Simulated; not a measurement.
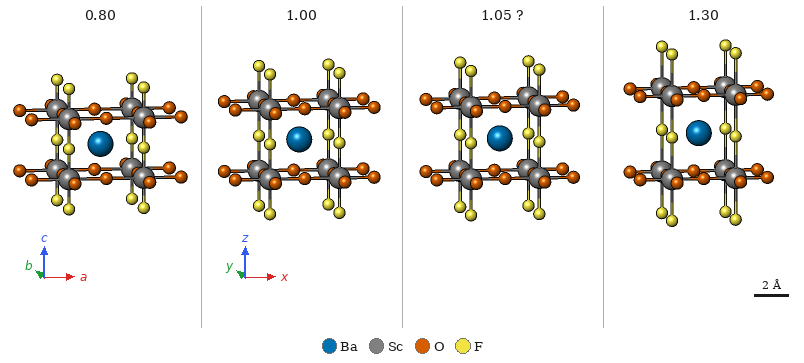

Crystalline BaScO₂F (P4/mmm): the ratio of the cell's length along z to its lengths across, counted as 1 for the reference, is changed at fixed volume (a c/a path), with the atoms kept at their fractional coordinates. x, y and z are the Cartesian axes of the input. Style: ball-and-stick. Shown: the cell of the calculation, along the b axis, with a slight tilt.

Level of theory: DFT PBE, scalar-relativistic, plane waves, PAW. Settings: plane-wave cutoff 420 eV; k-point mesh 6 × 6 × 6; occupations gaussian; smearing width 0.05 eV; no spin polarisation. Energies (free energies at the smearing named) are counted from the cell as listed in its source, which wasn't relaxed.

```csv
axial ratio over its reference value,E − E(ref) (meV/atom)
0.80,326
0.85,161
0.92,39
0.96,9
1.00,0
1.05,?
1.10,45
1.20,162
1.30,336
```

Q: Estimate the missing energy from the other rows, and compare with the calculation.

A: A straight line between the two neighbours gives 22 meV/atom. A cubic through the four nearest rows (0.96, 1.00, 1.10, 1.20) gives, with Lagrange weights, (−0.2790)(9) + (0.8437)(0) + (0.4821)(45) + (−0.0469)(162) = 12 meV/atom. The calculation gives 12 meV/atom, so the cubic is right to the digits shown and the straight line 10 meV/atom too high, as the curve bends upwards here.

The whole profile:

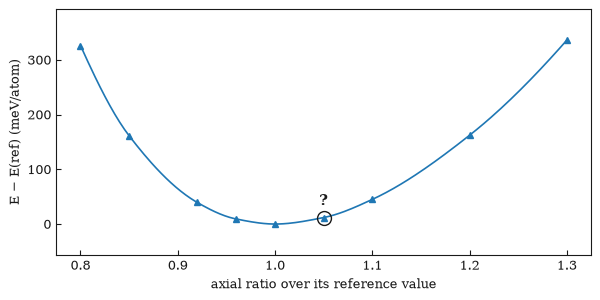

Time and hardware: 9 of the runs behind this (PBE single point; inputs of 5 atoms) took 8.8 to 9.7 s of wall time each (median 9.3 s), on one thread (processor not recorded). The program was a development build.
